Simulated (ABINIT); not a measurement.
# Geometry relaxation, with input and output: Ge (part 1 of 3)

- system: Ge (2 atoms in the cell)
- method: Kohn-Sham DFT of a periodic cell, r2SCAN, JTH PAW PBE v2.0, no spin polarisation (ABINIT 10.8.3)

The structure derives from a Materials Project entry.

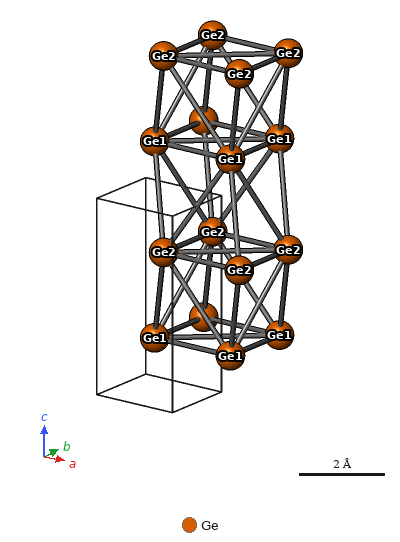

*The starting structure (ball-and-stick view of the cell of the calculation, repeated 2 × 2 × 2, seen slightly off an axis; atoms are numbered from 1 in the order of the input). An atom can appear more than once, as a periodic image.*

Near neighbours in the periodic cell (some may lie outside the picture): Ge has 12 Ge at 2.92 to 2.99 Å.

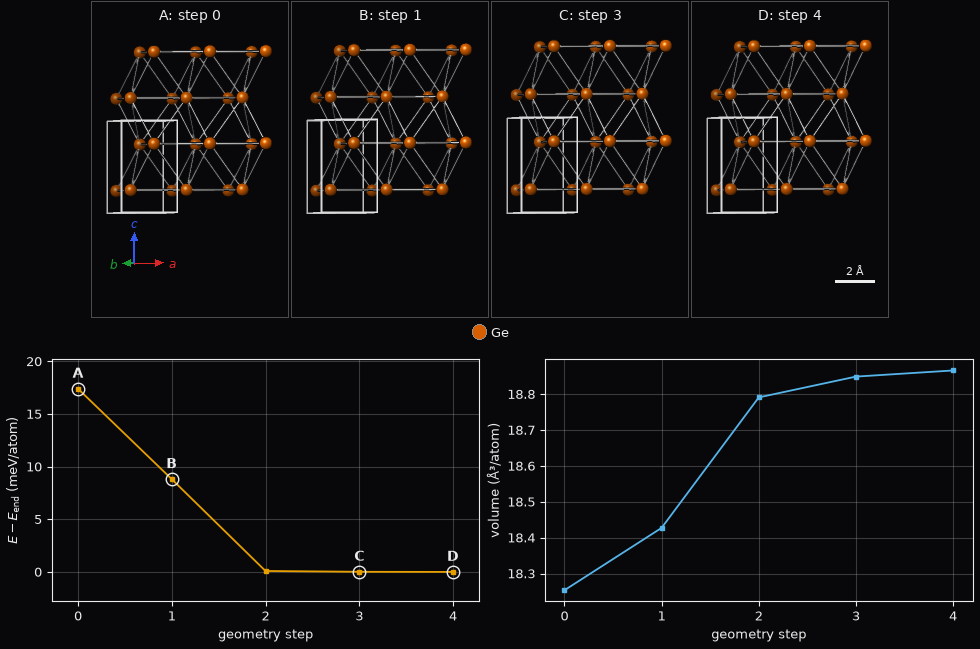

*Frames of the relaxation (ball-and-stick view of the cell of the calculation, repeated 3 × 2 × 2, seen at an oblique angle) above the curves, on which the letters mark them (steps are counted from 0).*

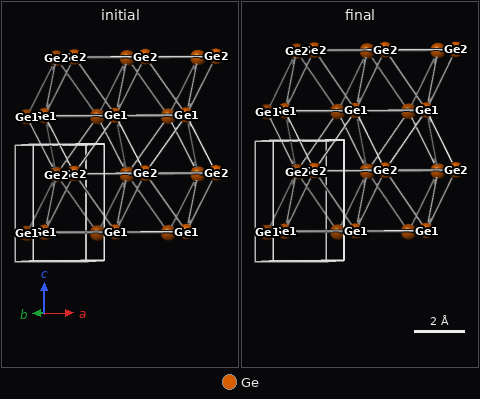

*Before (left) and after (right) the relaxation, at one scale (ball-and-stick view of the cell of the calculation, repeated 3 × 2 × 2, seen at an oblique angle).*

The energy falls by 17.4 meV per atom in 4 geometry steps. Largest force component: 0.0035 eV/Å at the start, 0.0019 eV/Å at the end. The atoms keep their places relative to the cell (all moves are under 0.005 Å). Cell: a = b 2.991 → 2.987 Å (−0.2 %), c 4.728 → 4.888 Å (+3.4 %), γ 120.3° → 120.1°. Volume +3.4 %. Distances before and after: Ge1–Ge2 2.924 → 2.992 Å, Ge1–Ge1 2.976 → 2.983 Å. The space group (tolerance 0.01 Å) goes from Cmcm (No. 63) to P6_3/mmc (No. 194). (Atoms are counted from 1 in the order of the input.)

The input and output of the run follow.

Input:
```
# Pseudopotentials
pp_dirpath "./"
pseudos "Ge.GGA_PBE-JTH.xml"

# Structure
acell 3*1.0
rprim
     2.8120124872    -4.9032527413     0.0000000000
     2.8120124872     4.9032527413     0.0000000000
     0.0000000000     0.0000000000     8.9338612710
ntypat 1
znucl 32
natom 2
typat 1 1
xred
     0.3334466300     0.6665533700     0.2500000000
     0.6665533700     0.3334466300     0.7500000000
chkprim 0
chksymtnons 0
tolsym 1.0e-6

# Plane-wave basis
ecut 26.0
pawecutdg 48.0

# k points
kptopt 1
ngkpt 5 5 3
nshiftk 1
shiftk 0.0 0.0 0.0

# Exchange and correlation
ixc -497498
usekden 1
pawxcdev 0

# Bands and occupations
nband 18
occopt 3
tsmear 0.05 eV

# SCF cycle
nstep 100
tolvrs 1.0e-7

# Output
iomode 3
prtwf 0
prtden 0
prteig 0
prtebands 0
enunit 2

# Relaxation
ionmov 22
ntime 60
tolmxf 0.0005
optcell 2
dilatmx 1.08
ecutsm 0.5
```

Command:
```bash
abinit run.abi > log 2>&1
```

Log:
```
.Version 10.8.3 of ABINIT
 Symmetries : space group Cm c m (# 63); Bravais oC (1-face-center ortho.)
================================================================================
 Values of the parameters that define the memory need of the present run
     intxc =       0    ionmov =      22      iscf =      17    lmnmax =      18
     lnmax =       6     mgfft =      48  mpssoang =       3    mqgrid =    3010
     natom =       2  nloc_mem =       2    nspden =       1   nspinor =       1
    nsppol =       1      nsym =       8    n1xccc =       1    ntypat =       1
    occopt =       3   xclevel =       2
       mpw =        1985          nfft =       43200          nkpt =          18
 PAW method is used; the additional fine FFT grid is defined by:
   mgfftf=        64    nfftf =    102400
================================================================================
================================================================================

--------------------------------------------------------------------------------
------------- Echo of variables that govern the present computation ------------
--------------------------------------------------------------------------------
 -outvars: echo values of preprocessed input variables --------
            acell      1.0000000000E+00  1.0000000000E+00  1.0000000000E+00 Bohr
              amu      7.26100000E+01
          chkprim           0
      chksymtnons           0
          dilatmx      1.08000000E+00
             ecut      2.60000000E+01 Hartree
           ecutsm      5.00000000E-01 Hartree
           enunit           2
           ionmov          22
              ixc     -497498
         kptrlatt        5    0    0      0    5    0      0    0    3
          kptrlen      2.68015838E+01
            natom           2
            nband          18
            ngfft          30      30      48
          ngfftdg          40      40      64
             nkpt          18
            nstep         100
             nsym           8
            ntime          60
           ntypat           1
           occopt           3
          optcell           2
        pawecutdg      4.80000000E+01 Hartree
         pawxcdev           0
           prtden           0
        prtebands           0
           prteig           0
          prtkden           1
            prtwf           0
            rprim      2.8120124872E+00 -4.9032527413E+00  0.0000000000E+00
                       2.8120124872E+00  4.9032527413E+00  0.0000000000E+00
                       0.0000000000E+00  0.0000000000E+00  8.9338612710E+00
          spgroup          63
           tolmxf      5.00000000E-04
           tolsym      1.00000000E-06
           tolvrs      1.00000000E-07
           tsmear      1.83746611E-03 Hartree
            typat      1  1
          usekden           1
           useylm           1
           xangst      1.4880529240E+00  8.6430859671E-01  1.1818989467E+00
                       1.4880529240E+00 -8.6430859671E-01  3.5456968401E+00
            xcart      2.8120124872E+00  1.6333065361E+00  2.2334653177E+00
                       2.8120124872E+00 -1.6333065361E+00  6.7003959532E+00
             xred      3.3344663000E-01  6.6655337000E-01  2.5000000000E-01
                       6.6655337000E-01  3.3344663000E-01  7.5000000000E-01
            znucl       32.00000

================================================================================

 chkinp: Checking input parameters for consistency.

================================================================================
== DATASET  1 ==================================================================

--- !DatasetInfo
iteration_state: {dtset: 1, }
dimensions: {natom: 2, nkpt: 18, mband: 18, nsppol: 1, nspinor: 1, nspden: 1, mpw: 1985, }
cutoff_energies: {ecut:  26.0, pawecutdg:  48.0, }
electrons: {nelect:   2.80000000E+01, charge:   0.00000000E+00, occopt:   3.00000000E+00, tsmear:   1.83746611E-03, }
meta: {optdriver: 0, ionmov: 22, optcell: 2, iscf: 17, paral_kgb: 0, }
...

 Real(R)+Recip(G) space primitive vectors, cartesian coordinates (Bohr,Bohr^-1):
 R(1)=  2.8120125 -4.9032527  0.0000000  G(1)=  0.1778086 -0.1019731  0.0000000
 R(2)=  2.8120125  4.9032527  0.0000000  G(2)=  0.1778086  0.1019731  0.0000000
 R(3)=  0.0000000  0.0000000  8.9338613  G(3)=  0.0000000  0.0000000  0.1119337
 Unit cell volume ucvol=  2.4636030E+02 bohr^3
 Angles (23,13,12)=  9.00000000E+01  9.00000000E+01  1.20331510E+02 degrees

 Coarse grid specifications (used for wave-functions):

 getcut: wavevector=  0.0000  0.0000  0.0000  ngfft=  30  30  48
         ecut(hartree)=     30.326   => boxcut(ratio)=   2.14214

 Fine grid specifications (used for densities):

 getcut: wavevector=  0.0000  0.0000  0.0000  ngfft=  40  40  64
         ecut(hartree)=     55.987   => boxcut(ratio)=   2.10101

--- Pseudopotential description ------------------------------------------------
- pspini: atom type   1  psp file is ./Ge.GGA_PBE-JTH.xml
 Pseudopotential format is: paw10
 basis_size (lnmax)=  6 (lmn_size= 18), orbitals=   0   0   1   1   2   2
 Spheres core radius: rc_sph= 2.30476891
 Shapefunction is SIN type: shapef(r)=[sin(pi*r/rshp)/(pi*r/rshp)]**2
 Radius for shape functions =  1.99988291
 Compensation charge density is not taken into account in XC energy/potential

   1.13473484E+03                                ecore*ucvol(ha*bohr**3)
--------------------------------------------------------------------------------

================================================================================

=== [ionmov=22] Limited-memory Broyden-Fletcher-Goldfarb-Shanno method
================================================================================

--- Iteration: ( 1/60) Internal Cycle: (1/1)
--------------------------------------------------------------------------------

---SELF-CONSISTENT-FIELD CONVERGENCE--------------------------------------------

--- !BeginCycle
iteration_state: {dtset: 1, itime: 1, icycle: 1, }
solver: {iscf: 17, nstep: 100, nline: 4, wfoptalg: 10, }
tolerances: {tolvrs: 1.00E-07, }
...

     iter   Etot(hartree)      deltaE(h)  residm     nres2
 ETOT  1  -175.87972068235    -1.759E+02 6.453E+00 2.444E+00
 ETOT  2  -176.74107119631    -8.614E-01 3.676E-01 2.915E-01
 ETOT  3  -176.74409625835    -3.025E-03 6.062E-02 5.725E-02
 ETOT  4  -176.74417168813    -7.543E-05 1.283E-02 1.050E-02
 ETOT  5  -176.74420757972    -3.589E-05 1.443E-03 6.953E-04
 ETOT  6  -176.74421223925    -4.660E-06 5.288E-03 3.078E-04
 ETOT  7  -176.74421238092    -1.417E-07 1.532E-03 7.154E-06
 ETOT  8  -176.74421245667    -7.575E-08 3.262E-03 2.085E-06
 ETOT  9  -176.74421246413    -7.466E-09 2.941E-03 6.413E-08

 At SCF step    9       nres2   =  6.41E-08 < tolvrs=  1.00E-07 =>converged.

Result for kinetic energy density :

--------------------------------------------------------------------------------
 Total kinetic energy density [Ha/Bohr^3]
)     Maximum=    5.3368E-01  at reduced coord.    0.7750    0.4500    0.7500
)     Minimum=    5.7472E-03  at reduced coord.    0.0000    0.0000    0.0000
   Integrated=    1.2853E+01
--------------------------------------------------------------------------------

 Cartesian components of stress tensor (hartree/bohr^3)
  sigma(1 1)= -7.08997880E-06  sigma(3 2)=  0.00000000E+00
  sigma(2 2)=  6.79047612E-06  sigma(3 1)=  0.00000000E+00
  sigma(3 3)= -3.17126963E-04  sigma(2 1)=  0.00000000E+00

--- !ResultsGS
iteration_state: {dtset: 1, itime: 1, icycle: 1, }
comment   : Summary of ground state results
lattice_vectors:
- [  2.8120125,  -4.9032527,   0.0000000, ]
- [  2.8120125,   4.9032527,   0.0000000, ]
- [  0.0000000,   0.0000000,   8.9338613, ]
lattice_lengths: [   5.65237,    5.65237,    8.93386, ]
lattice_angles: [ 90.000,  90.000, 120.332, ] # degrees, (23, 13, 12)
lattice_volume:   2.4636030E+02
convergence: {deltae: -7.466E-09, res2:  6.413E-08, residm:  2.941E-03, diffor: null, }
etotal    :  -1.76744212E+02
entropy   :   0.00000000E+00
fermie    :   3.39370625E-01
cartesian_stress_tensor: # hartree/bohr^3
- [ -7.08997880E-06,   0.00000000E+00,   0.00000000E+00, ]
- [  0.00000000E+00,   6.79047612E-06,   0.00000000E+00, ]
- [  0.00000000E+00,   0.00000000E+00,  -3.17126963E-04, ]
pressure_GPa:   3.1130E+00
xred      :
- [  3.3345E-01,   6.6655E-01,   2.5000E-01, Ge]
- [  6.6655E-01,   3.3345E-01,   7.5000E-01, Ge]
cartesian_forces: # hartree/bohr
- [ -8.94178332E-23,   6.77189256E-05,  -4.52096547E-29, ]
- [  8.94178332E-23,  -6.77189256E-05,   4.52096547E-29, ]
force_length_stats: {min:   6.77189256E-05, max:   6.77189256E-05, mean:   6.77189256E-05, }
...

 Integrated electronic density in atomic spheres:
 ------------------------------------------------
 Atom  Sphere_radius  Integrated_density
    1        2.30477         12.19178798
    2        2.30477         12.19178798

---OUTPUT-----------------------------------------------------------------------
```

Time and hardware: the r2SCAN cell relaxation behind this (2 atoms in its input) took 4.9 min of wall time on one thread of Arm Neoverse V1. The host was shared with other jobs.
